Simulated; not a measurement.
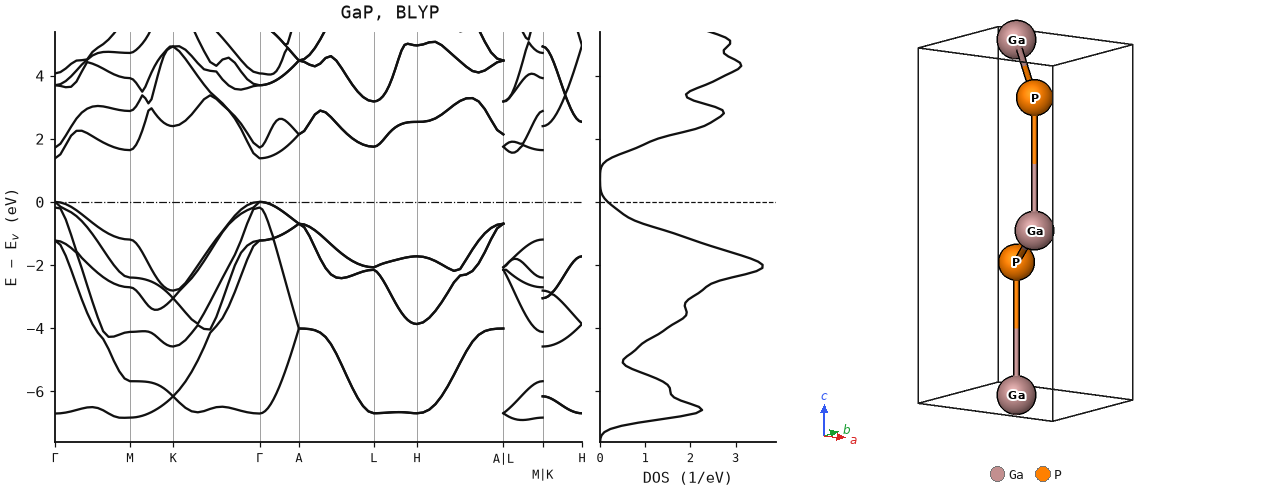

Band structure and density of states, beside the structure. Energies are counted from the top of the valence band. The DOS curve is built from the levels of the k mesh with Gaussians 0.55 eV wide, which also blur the band edges; ripples of that width can come from the mesh.

System: wurtzite GaP, space group P6_3mc, 4 atoms in the cell.

```
Ga P
1.0
     3.84172    0.00000    0.00000
    -1.92086    3.32703    0.00000
     0.00000    0.00000    6.33293
Ga P
2 2
Direct
  0.33333 0.66667 0.00005
  0.66667 0.33333 0.50005
  0.33333 0.66667 0.37395
  0.66667 0.33333 0.87395
```

Computed with an electronic-structure code: BLYP, built-in PAW, no spin polarisation, no spin-orbit coupling, 8×8×4 k mesh, 420 eV cutoff, Fermi-Dirac smearing of 0.05 eV.

Q: Read off the fundamental gap and say whether it is direct.

A: A semiconductor. The gap along this path is 1.38 eV and direct: both edges lie at Γ.

Q: Where is the tallest peak of the filled states in the window?

A: Within the window shown, the tallest peak of the filled states lies 2.0 eV under the valence-band top, at about 3.6 states per eV and cell.

Q: What are the direct gaps at K, A and M?

A: The direct gaps are 5.21 eV at K, 2.83 eV at A and 2.83 eV at M.

Q: How much do the top valence band and the lowest conduction band disperse along the path?

A: The top valence band spans 2.9 eV and the lowest conduction band 2.0 eV.

The PAW data sets were made with another functional. LDA, GGA and most meta-GGA functionals understate gaps. The cell is at 6 GPa in this functional. The usual form of GaP is zincblende.

The BLYP band structure behind this (4 atoms in its input) took 18 s of wall time on 2 threads of AMD EPYC (Zen 3). The command was `dft run input.yaml --threads 2 --pin off --max-ram 5632MiB --backend cpu --events-out ev --progress --plain --runs-dir out`. The host was shared, and the program was a development build.
